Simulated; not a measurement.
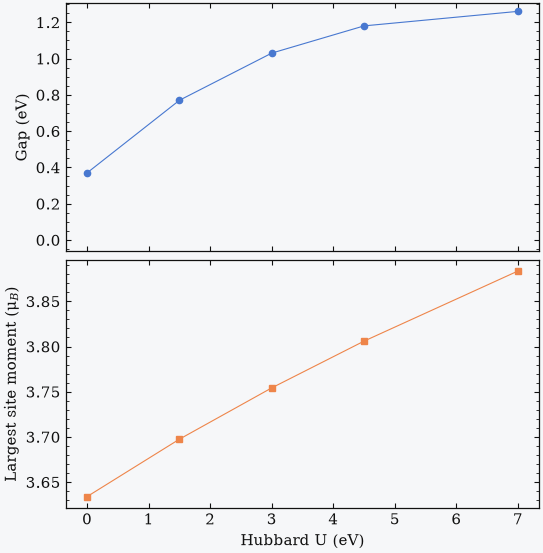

Band gap on the k mesh and largest site moment against U.

System: CrI₂, space group C2/m, 3 atoms in the primitive cell; a = 4.40 Å, b = 4.40 Å, c = 8.10 Å, α = 112.54°, β = 112.54°, γ = 53.26°. A Hubbard U on Cr d is varied; the state is ferromagnetic throughout. Computed with an electronic-structure code: PBEsol, built-in PAW set, collinear spin, no spin-orbit coupling, 6×6×3 k mesh, 420 eV cutoff, Fermi-Dirac smearing of 0.02 eV.

### What does U do to the gap and the moment?

The gap goes from 0.37 eV at U = 0 eV to 1.26 eV at U = 7 eV. For each eV of U it grows by 0.27 eV at first and by 0.03 eV at the end. The largest site moment rises from 3.63 to 3.88 μB.

```csv
U (eV),gap (eV),moment (μB)
0,0.37,3.63
1.5,0.77,3.70
3,1.03,3.75
4.5,1.18,3.81
7,1.26,3.88
```

Spin-orbit coupling is left out, which matters for I. The magnetic state is the one that this start led to; another may lie lower. The PAW data sets were made with another functional. The cell comes from a database of computed structures, and whether it is the stable form of this composition wasn't checked. LDA, GGA and most meta-GGA functionals understate gaps. The size of a U depends on the program's projectors, so values don't carry over to other programs.

Time and hardware: 5 timed runs behind this (inputs of 3 atoms) took 8.8 to 52 s of wall time each (median 17 s), on 2 threads of Arm Neoverse V2. Launch command: `dft run input.yaml --threads 2 --pin off --max-ram 6144MiB --backend cpu --events-out ev --progress --plain --runs-dir out`. The hosts were shared, so the times are rough. The program was a development build.
